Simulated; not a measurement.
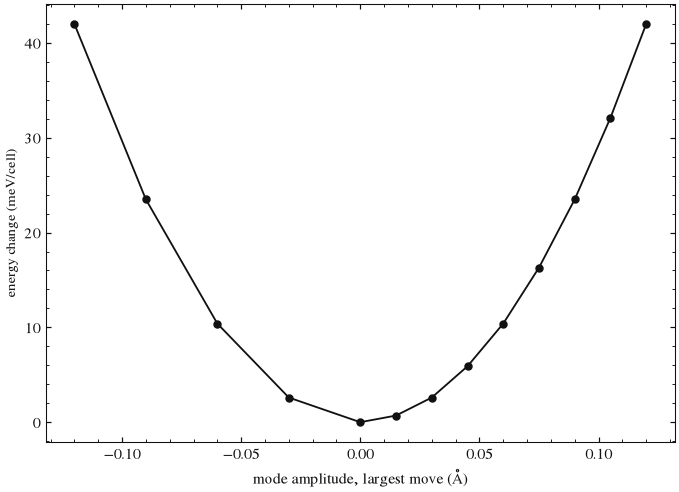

The figure shows the energy change against mode amplitude for TiAl₃, space group I4/mmm (No. 139).

The given structure:
```xyz
4
Lattice="-1.9227 1.9227 4.3114 1.9227 -1.9227 4.3114 1.9227 1.9227 -4.3114" Properties=species:S:1:pos:R:3 pbc="T T T"
Ti    0.0000    0.0000    0.0000
Al    0.0000    0.0000    4.3114
Al    0.0000    1.9227    2.1557
Al    1.9227    0.0000    2.1557
```

Displacement pattern for amplitude 1 (x, y, z for each atom, in the order of the cell):
| atom | x | y | z |
| --- | --- | --- | --- |
| Ti1 | 0.00 | 0.00 | −0.54 |
| Al2 | 0.00 | 0.00 | 1.00 |
| Al3 | 0.00 | 0.00 | −0.02 |
| Al4 | 0.00 | 0.00 | −0.02 |

How it was computed, with an electronic-structure code: a normal mode of the cell frozen into a crystal at growing amplitude, by plane-wave density functional theory with PAW datasets, free energies less that of the undisturbed cell, pressure positive in compression; scalar-relativistic. Level: PBE, no spin polarisation.

wave cutoff 420 eV; k mesh 18×18×18; occupations Gaussian; smearing width 0.15 eV; k shift (0, 0, 0) (mesh steps); start relaxed.

The points at mode amplitude −0.09, −0.03, 0.06 and 0.12 follow from computed ones by symmetry.

From this curve and the settings, what does the calculation give for the force along the mode and pressure at the same points?

The force along the mode falls from 0.70 eV/Å at mode amplitude −0.120 Å to −0.70 eV/Å at 0.120 Å, and changes sign near 0.000 Å. The pressure goes from 0.281 GPa at mode amplitude −0.120 Å to 0.281 GPa at 0.120 Å, not monotonically, with a low of 0.000 GPa at 0.000 Å.

```json
{"mode amplitude, largest move (Å)": "-0.120", "force along the mode (eV/Å)": "0.70", "pressure (GPa)": "0.281"}
{"mode amplitude, largest move (Å)": "-0.090", "force along the mode (eV/Å)": "0.53", "pressure (GPa)": "0.158"}
{"mode amplitude, largest move (Å)": "-0.060", "force along the mode (eV/Å)": "0.35", "pressure (GPa)": "0.070"}
{"mode amplitude, largest move (Å)": "-0.030", "force along the mode (eV/Å)": "0.17", "pressure (GPa)": "0.018"}
{"mode amplitude, largest move (Å)": "0.000", "force along the mode (eV/Å)": "0.00", "pressure (GPa)": "0.000"}
{"mode amplitude, largest move (Å)": "0.015", "force along the mode (eV/Å)": "-0.09", "pressure (GPa)": "0.005"}
{"mode amplitude, largest move (Å)": "0.030", "force along the mode (eV/Å)": "-0.17", "pressure (GPa)": "0.018"}
{"mode amplitude, largest move (Å)": "0.045", "force along the mode (eV/Å)": "-0.26", "pressure (GPa)": "0.040"}
{"mode amplitude, largest move (Å)": "0.060", "force along the mode (eV/Å)": "-0.35", "pressure (GPa)": "0.070"}
{"mode amplitude, largest move (Å)": "0.075", "force along the mode (eV/Å)": "-0.44", "pressure (GPa)": "0.110"}
{"mode amplitude, largest move (Å)": "0.090", "force along the mode (eV/Å)": "-0.53", "pressure (GPa)": "0.158"}
{"mode amplitude, largest move (Å)": "0.105", "force along the mode (eV/Å)": "-0.61", "pressure (GPa)": "0.215"}
{"mode amplitude, largest move (Å)": "0.120", "force along the mode (eV/Å)": "-0.70", "pressure (GPa)": "0.281"}
```

Timing: 9 of the runs behind this (PBE single point; inputs of 4 atoms) needed 29 to 57 s of wall time each (median 30 s), on 1 to 2 threads of Arm Neoverse V1 or Intel Xeon at 2.5 GHz (Skylake/Cascade Lake). Launch command of the longest: `dft run input.yaml --threads 1 --pin off --max-ram 2560MiB --backend cpu --events-out ev --progress --plain --runs-dir out`. The hosts were shared with other jobs. The program was a development build.
